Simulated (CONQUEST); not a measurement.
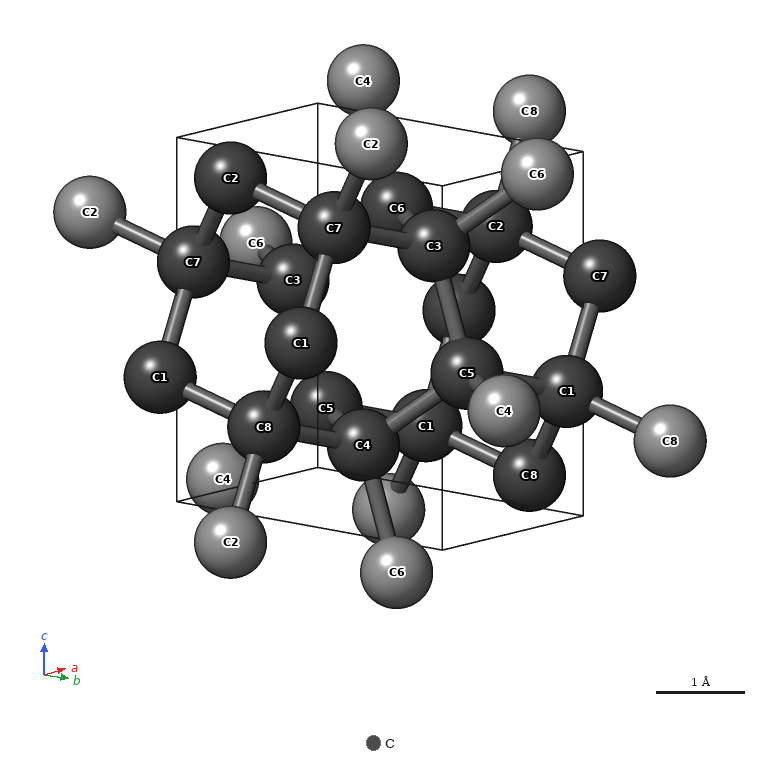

Fig. 1: The structure as given in the input (ball-and-stick view of the cell of the calculation, seen at an oblique angle; neighbours outside the cell are drawn fainter; atoms are numbered from 1 in the order of the input). Near neighbours in the crystal (not all of them lie inside the picture): C has 4 C at 1.50 Å.

**Geometry relaxation, with input and output: C**

System: C (P6₃/mmc, 8 atoms in the cell).
Method: Kohn-Sham DFT of a periodic cell, WC, PseudoDojo NC PBEsol, no spin polarisation (CONQUEST 1.3).

The structure derives from an entry of the Crystallography Open Database. It belongs to a series of runs on one base structure; here: volume scaled by 0.92.

**Input file**
```
IO.Title C
IO.Coordinates coords.dat
IO.FractionalAtomicCoords T
IO.Iprint 2
IO.Iprint_init 1
General.NumberOfSpecies 1
General.PseudopotentialType hamann
General.FunctionalType 104
General.DifferentFunctional T
AtomMove.TypeOfRun sqnm
AtomMove.FullStress T
Grid.GridCutoff 100
DM.SolutionMethod diagon
Diag.MPMesh T
Diag.GammaCentred T
Diag.MPMeshX 7
Diag.MPMeshY 4
Diag.MPMeshZ 4
Diag.kT 0.00183747
minE.SCTolerance 1e-6
SC.MaxIters 100
IO.AtomChargeOutput T
AtomMove.NumSteps 30
AtomMove.WriteExtXYZ T
AtomMove.OutputFreq 1
AtomMove.WriteXSF F
AtomMove.MaxForceTol 5e-4
%block ChemicalSpeciesLabel
1 12.010 C
%endblock
```

Launch command:
```bash
Conquest
```

**The program's output**
```
Simulation cell dimensions:     4.6354 a0 x     7.5697 a0 x     8.0288 a0

      Atomic coordinates (a0)
         Atom         X         Y         Z  Species
            1    0.0000    7.0966    2.6763        1
            2    2.3177    7.0966    6.6907        1
            3    0.0000    3.3117    5.3525        1
            4    2.3177    3.3117    1.3381        1
            5    0.0000    4.2579    2.6763        1
            6    2.3177    4.2579    6.6907        1
            7    0.0000    0.4731    5.3525        1
            8    2.3177    0.4731    1.3381        1

         Monkhorst-Pack mesh:   7 x   4 x   4 gamma-centred
        This calculation includes non-local pseudopotentials,
         with a maximum core radius of      6.24713685

    Job title: C
    Job to be run: SQNM atomic relaxation

    Ground state search:
      Support functions represented with PAO basis
      1:1 PAO to SF mapping
      Non-spin-polarised electrons
      Solving for the K matrix using diagonalisation
      Using Fermi-Dirac smearing

    Integration grid size:     24 x   36 x   40

    Integration grid spacing:  0.193 a0 x 0.210 a0 x 0.201 a0

    Number of species:  1
    --------------------------------------------------------
    |   #  mass (au)  Charge (e)  SF Rad (a0)  NSF  Label  |
    --------------------------------------------------------
    |   1     12.010       4.000        6.518    4  C      |
    --------------------------------------------------------
          SCF tolerance:                 0.00000100
          SCF iterations:               100

    The functional used will be GGA WC

           radial cut-off to be used is taken to be max PAO cut-off radius for this species:    6.247137

           greatest ang. mom. for making density from PAOs:  1
    Minimum blocs/proc is      540. Maximum blocs/proc is      540
    set_atom_dens: In set_atomic_density, electrons :      32.000000000000
 matrix_size & matrix_size_padH =           32          32

    Screened ion int: energy:     -28.888449920908 Ha

    sqnm: starting SQNM atomic relaxation
    sqnm: Tolerance:   0.0005 Ha/a0 Maximum steps:   30
      PulayMixSC: Starting Pulay mixing, A_up =  0.500 A_dn =  0.500
      PulayMixSC: Spin non-polarised calculation.
          Harris-Foulkes Energy            :       -47.827096236153764 Ha
      PulayMixSC: Pulay iteration     1 residual:              0.42707E-02
          Harris-Foulkes Energy            :       -47.804229765896352 Ha
      PulayMixSC: Pulay iteration     2 residual:              0.21075E-02
          Harris-Foulkes Energy            :       -47.797125298027005 Ha
      PulayMixSC: Pulay iteration     3 residual:              0.17394E-04
          Harris-Foulkes Energy            :       -47.797125172393443 Ha
      PulayMixSC: Pulay iteration     4 residual:              0.15748E-05
          Harris-Foulkes Energy            :       -47.797125168870366 Ha
      PulayMixSC: Pulay iteration     5 residual:              0.70968E-06
      PulayMixSC: Reached SCF tolerance of  0.70968E-06 after      5 iterations
      | Number of electrons      =        31.999991
      |* Harris-Foulkes energy   =       -47.797125168870366 Ha
      |* DFT total energy        =       -47.797125168379708 Ha

      force: Forces on atoms (Ha/a0)
      force:  Atom   X              Y              Z
      force:     1   0.0000000000  -0.0045157733  -0.0000712224
      force:     2  -0.0000000000  -0.0045157733  -0.0000712224
      force:     3  -0.0000000000  -0.0045157733   0.0000712224
      force:     4  -0.0000000000  -0.0045157733   0.0000712224
      force:     5  -0.0000000000   0.0045157733  -0.0000712224
      force:     6  -0.0000000000   0.0045157733  -0.0000712224
      force:     7   0.0000000000   0.0045157733   0.0000712224
      force:     8  -0.0000000000   0.0045157733   0.0000712224

      force: Maximum force :        0.00451577(Ha/a0) on atom         6 in y direction
      force: Force Residual:        0.00451633 Ha/a0
      force: Total stress:        -58.83966174     0.00000000     0.00000000 GPa
                             0.00000000   -92.31511121     0.00000000
                             0.00000000     0.00000000   -59.00570305
      force: Average pressure:     70.05349200 GPa

      get_E_and_F: Change in energy during last step of electronic optimisation:  0.35231E-08

    GeomOpt - Iter:    0 MaxF:   0.00451577 Ha/a0 E:     -47.79712517 Ha dE:     0.00000000 Ha

      back_lm: Initial energy is       -47.797125 Ha
      PulayMixSC: Starting Pulay mixing, A_up =  0.500 A_dn =  0.500
      PulayMixSC: Spin non-polarised calculation.
          Harris-Foulkes Energy            :       -47.797191364606157 Ha
      PulayMixSC: Pulay iteration     1 residual:              0.35072E-04
          Harris-Foulkes Energy            :       -47.797189445030817 Ha
      PulayMixSC: Pulay iteration     2 residual:              0.16842E-04
          Harris-Foulkes Energy            :       -47.797188912421021 Ha
      PulayMixSC: Pulay iteration     3 residual:              0.15694E-05
          Harris-Foulkes Energy            :       -47.797188910718610 Ha
      PulayMixSC: Pulay iteration     4 residual:              0.72917E-08
      PulayMixSC: Reached SCF tolerance of  0.72917E-08 after      4 iterations
      | Number of electrons      =        31.999990
      |* Harris-Foulkes energy   =       -47.797188910718610 Ha
      |* DFT total energy        =       -47.797188910718518 Ha
      get_E_and_F: Change in energy during last step of electronic optimisation:  0.17024E-08

      force: Forces on atoms (Ha/a0)
      force:  Atom   X              Y              Z
      force:     1  -0.0000000000   0.0009826712   0.0000230763
      force:     2   0.0000000000   0.0009826712   0.0000230763
      force:     3  -0.0000000000   0.0009826712  -0.0000230763
      force:     4  -0.0000000000   0.0009826712  -0.0000230763
      force:     5  -0.0000000000  -0.0009826712   0.0000230763
      force:     6   0.0000000000  -0.0009826712   0.0000230763
      force:     7  -0.0000000000  -0.0009826712  -0.0000230763
      force:     8   0.0000000000  -0.0009826712  -0.0000230763

      force: Maximum force :        0.00098267(Ha/a0) on atom         2 in y direction
      force: Force Residual:        0.00098294 Ha/a0
      force: Total stress:        -58.05195014     0.00000000     0.00000000 GPa
                             0.00000000   -94.26668916     0.00000000
                             0.00000000     0.00000000   -58.11771738
      force: Average pressure:     70.14545223 GPa

      back_lm: Exit after    1 iterations with energy       -47.797189 Ha

      Simulation cell dimensions:     4.6354 a0 x     7.5697 a0 x     8.0288 a0

      Atomic coordinates (a0)
         Atom         X         Y         Z  Species
            1    0.0000    7.0921    2.6762        1
            2    2.3177    7.0921    6.6906        1
            3   -0.0000    3.3072    5.3526        1
            4    2.3177    3.3072    1.3382        1
            5   -0.0000    4.2625    2.6762        1
            6    2.3177    4.2625    6.6906        1
            7    0.0000    0.4776    5.3526        1
            8    2.3177    0.4776    1.3382        1
    sqnm: search direction has magnitude          0.00096046

    GeomOpt - Iter:    1 MaxF:   0.00098267 Ha/a0 E:     -47.79718891 Ha dE:    -0.00006374 Ha

    Force Residual:              0.00098294 Ha/a0
    Maximum force:               0.00098267 Ha/a0
    Force tolerance:             0.00050000 Ha/a0
    Energy change:              -0.00006374 Ha
      single_step: initial energy is       -47.797189 Ha
      PulayMixSC: Starting Pulay mixing, A_up =  0.500 A_dn =  0.500
      PulayMixSC: Spin non-polarised calculation.
          Harris-Foulkes Energy            :       -47.797192088215013 Ha
      PulayMixSC: Pulay iteration     1 residual:              0.74681E-05
          Harris-Foulkes Energy            :       -47.797192000970711 Ha
      PulayMixSC: Pulay iteration     2 residual:              0.35844E-05
          Harris-Foulkes Energy            :       -47.797191976777043 Ha
      PulayMixSC: Pulay iteration     3 residual:              0.33506E-06
      PulayMixSC: Reached SCF tolerance of  0.33506E-06 after      3 iterations
      | Number of electrons      =        31.999990
      |* Harris-Foulkes energy   =       -47.797191976777043 Ha
      |* DFT total energy        =       -47.797191976692446 Ha
      get_E_and_F: Change in energy during last step of electronic optimisation:  0.24194E-07

      force: Forces on atoms (Ha/a0)
      force:  Atom   X              Y              Z
      force:     1  -0.0000000000  -0.0002029404  -0.0000105734
      force:     2  -0.0000000000  -0.0002029404  -0.0000105734
      force:     3  -0.0000000000  -0.0002029404   0.0000105734
      force:     4   0.0000000000  -0.0002029404   0.0000105734
      force:     5  -0.0000000000   0.0002029404  -0.0000105734
      force:     6  -0.0000000000   0.0002029404  -0.0000105734
      force:     7   0.0000000000   0.0002029404   0.0000105734
      force:     8  -0.0000000000   0.0002029404   0.0000105734

      force: Maximum force :        0.00020294(Ha/a0) on atom         1 in y direction
      force: Force Residual:        0.00020322 Ha/a0
      force: Total stress:        -58.22334766     0.00000000     0.00000000 GPa
                             0.00000000   -93.83482830     0.00000000
                             0.00000000    -0.00000000   -58.32345347
      force: Average pressure:     70.12720981 GPa

      Simulation cell dimensions:     4.6354 a0 x     7.5697 a0 x     8.0288 a0

      Atomic coordinates (a0)
         Atom         X         Y         Z  Species
            1    0.0000    7.0930    2.6762        1
            2    2.3177    7.0930    6.6906        1
            3   -0.0000    3.3082    5.3526        1
            4    2.3177    3.3082    1.3382        1
            5   -0.0000    4.2615    2.6762        1
            6    2.3177    4.2615    6.6906        1
            7   -0.0000    0.4767    5.3526        1
            8    2.3177    0.4767    1.3382        1
    sqnm: search direction has magnitude          0.00019823

    GeomOpt - Iter:    2 MaxF:   0.00020294 Ha/a0 E:     -47.79719198 Ha dE:    -0.00000307 Ha

    Force Residual:              0.00020322 Ha/a0
    Maximum force:               0.00020294 Ha/a0
    Force tolerance:             0.00050000 Ha/a0
    Energy change:              -0.00000307 Ha

    GeomOpt converged in    2 iterations
    sqnm: maximum force below threshold:      0.00020 Ha/a0

    BIBLIOGRAPHY: Please consider citing the following references in the conquest.bib file

    CONQUEST:         Bowler2002pt, Miyazaki2004, Nakata2020
    Basis:            Bowler2019
    DM:               Bowler:2006xr
    Pseudopotentials: Hamann2013, Bowler2019
    XC functional:    Wu2006

    Warnings written to file Conquest_warnings; please check
```

**File coords.dat**
```
    4.6354344603     0.0000000000     0.0000000000
    0.0000000000     7.5696841388     0.0000000000
    0.0000000000     0.0000000000     8.0288079994
8
  0.0000000000   0.9375000000   0.3333333330 1 T T T
  0.5000000000   0.9375000000   0.8333333330 1 T T T
  0.0000000000   0.4375000000   0.6666666670 1 T T T
  0.5000000000   0.4375000000   0.1666666670 1 T T T
  0.0000000000   0.5625000000   0.3333333330 1 T T T
  0.5000000000   0.5625000000   0.8333333330 1 T T T
  0.0000000000   0.0625000000   0.6666666670 1 T T T
  0.5000000000   0.0625000000   0.1666666670 1 T T T
```

**File coord_next.dat**
```
      4.63543446029999995      0.00000000000000000      0.00000000000000000
      0.00000000000000000      7.56968413879999957      0.00000000000000000
      0.00000000000000000      0.00000000000000000      8.02880799939999967
       8
      0.00000000000000051      0.93703028648419340      0.33332729216551177     1  T  T  T
      0.50000000000000033      0.93703028648419384      0.83332729216550805     1  T  T  T
     -0.00000000000000030      0.43703028648419101      0.66667270783448795     1  T  T  T
      0.49999999999999944      0.43703028648419179      0.16667270783449217     1  T  T  T
     -0.00000000000000120      0.56296971351580738      0.33332729216551288     1  T  T  T
      0.49999999999999972      0.56296971351580805      0.83332729216551127     1  T  T  T
     -0.00000000000000113      0.06296971351580831      0.66667270783448995     1  T  T  T
      0.50000000000000167      0.06296971351580903      0.16667270783449162     1  T  T  T
```

**Trajectory as extended XYZ (Å, eV, eV/Å), 3 frames, from step=0 to step=2**
```
8
Lattice="2.4530 0.0000 0.0000 0.0000 4.0057 0.0000 0.0000 0.0000 4.2487" Properties=species:S:1:pos:R:3:forces:R:3 step=0 energy=-1300.62603
C     0.0000    3.7553    1.4162    0.0000  -0.2322  -0.0037
C     1.2265    3.7553    3.5406    0.0000  -0.2322  -0.0037
C     0.0000    1.7525    2.8324    0.0000  -0.2322   0.0037
C     1.2265    1.7525    0.7081    0.0000  -0.2322   0.0037
C     0.0000    2.2532    1.4162    0.0000   0.2322  -0.0037
C     1.2265    2.2532    3.5406    0.0000   0.2322  -0.0037
C     0.0000    0.2504    2.8324    0.0000   0.2322   0.0037
C     1.2265    0.2504    0.7081    0.0000   0.2322   0.0037
8
Lattice="2.4530 0.0000 0.0000 0.0000 4.0057 0.0000 0.0000 0.0000 4.2487" Properties=species:S:1:pos:R:3:forces:R:3 step=1 energy=-1300.62777
C     0.0000    3.7530    1.4162    0.0000   0.0505   0.0012
C     1.2265    3.7530    3.5405    0.0000   0.0505   0.0012
C     0.0000    1.7501    2.8325    0.0000   0.0505  -0.0012
C     1.2265    1.7501    0.7081    0.0000   0.0505  -0.0012
C     0.0000    2.2556    1.4162    0.0000  -0.0505   0.0012
C     1.2265    2.2556    3.5405    0.0000  -0.0505   0.0012
C     0.0000    0.2527    2.8325    0.0000  -0.0505  -0.0012
C     1.2265    0.2527    0.7081    0.0000  -0.0505  -0.0012
8
Lattice="2.4530 0.0000 0.0000 0.0000 4.0057 0.0000 0.0000 0.0000 4.2487" Properties=species:S:1:pos:R:3:forces:R:3 step=2 energy=-1300.62785
C     0.0000    3.7535    1.4162    0.0000  -0.0104  -0.0005
C     1.2265    3.7535    3.5405    0.0000  -0.0104  -0.0005
C     0.0000    1.7506    2.8325    0.0000  -0.0104   0.0005
C     1.2265    1.7506    0.7081    0.0000  -0.0104   0.0005
C     0.0000    2.2551    1.4162    0.0000   0.0104  -0.0005
C     1.2265    2.2551    3.5405    0.0000   0.0104  -0.0005
C     0.0000    0.2522    2.8325    0.0000   0.0104   0.0005
C     1.2265    0.2522    0.7081    0.0000   0.0104   0.0005
```

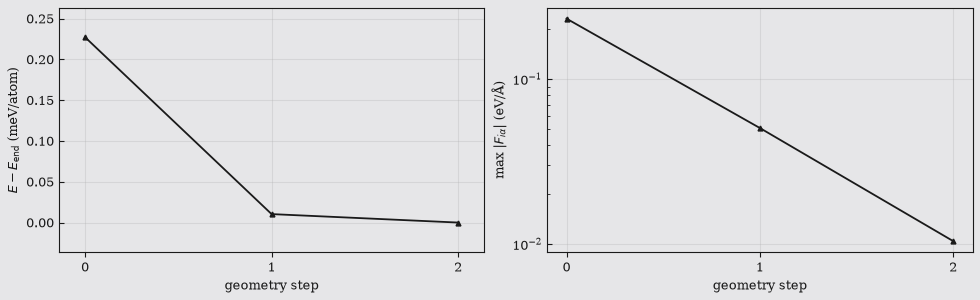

Fig. 2: Progress of the relaxation, step by step (steps are counted from 0). No atom moves by more than 0.005 Å. The cell stays as it was. The space group stays P6_3/mmc (No. 194). After 2 geometry steps the energy has fallen by 0.2 meV per atom. Largest force component: 0.23 eV/Å at the start, 0.01 eV/Å at the end. (Atoms are counted from 1 in the order of the input.)

**Key numbers**

```tsv
quantity	value
outcome	converged
space group (tolerance 0.01 Å)	P6₃/mmc (194)
electrons treated	32
free energy	−1300.6279 eV
Fermi energy	−4.683 eV
gap on the k-point mesh	5.96 eV
pressure	70.13 GPa
final volume	41.75 Å³
largest force (length of the vector) at the end	0.010 eV/Å
final cell	a = 2.453 Å, b = 4.006 Å, c = 4.249 Å, α = 90.00°, β = 90.00°, γ = 90.00°
hardware	1 thread of Intel Xeon (Sapphire Rapids), 16 GiB of memory available, shared host
wall time	26 s
peak memory	0.22 GiB
```

**Remarks**

Further notes kept with the run: read_and_write: Functional in input file differs to pseudopotential but proceeding: 104 -116133. Points of doubt noted for this run: potential of other functional; small atomic basis. The cell is under a pressure of 70 GPa at this level, so it is not at its volume of zero pressure.
